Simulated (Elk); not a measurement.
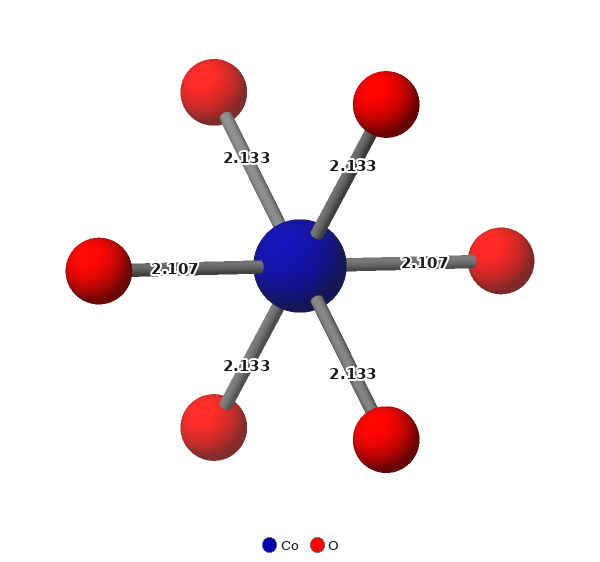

The surroundings of site Co1 (at 0.000, 0.000, 0.000) in CoO (I4/mmm), with bond lengths in Å.

Origin of the cell: a calculation's input that goes back to an entry of the Crystallography Open Database (an earlier step may have relaxed or displaced it).

```xyz
4
Lattice="3.0160 0.0000 0.0000 0.0000 3.0160 0.0000 0.0000 0.0000 4.2145" Properties=species:S:1:pos:R:3 pbc="T T T"
Co    0.0000    0.0000    0.0000
O     0.0000    0.0000    2.1072
Co    1.5080    1.5080    2.1072
O     1.5080    1.5080    0.0000
```

Bond valence s = exp((R0 − d)/b), R0 fitted to published crystal structures with b = 0.37 Å; R0 in Å: Co2+–O 1.696; Co3+–O 1.685.

Which oxidation state of Co do these bonds support?

With the Co2+ parameters the computed sum is 2 × 0.329 + 4 × 0.307 = 1.89. With the Co3+ parameters the computed sum is 2 × 0.320 + 4 × 0.298 = 1.83. The sum matches its own assumption best for Co2+, which also balances the formula's charge.

And over the whole structure?

```tsv
site	x, y, z	formal valence	bond-valence sum	difference
Co1	0.000, 0.000, 0.000	+2	1.93	-0.07
O1	0.000, 0.000, 0.500	−2	1.93	-0.07
```

These sums include all anions within 5 Å. The global instability index (root mean square of the differences over all atoms) is 0.07 v.u.: little strain. The cell was not relaxed for this table, and a volume that is off by a few per cent shifts all sums together.

Time and hardware: the run behind this (2 atoms in its input) took 5.7 min (wall time) on one thread (processor not recorded).
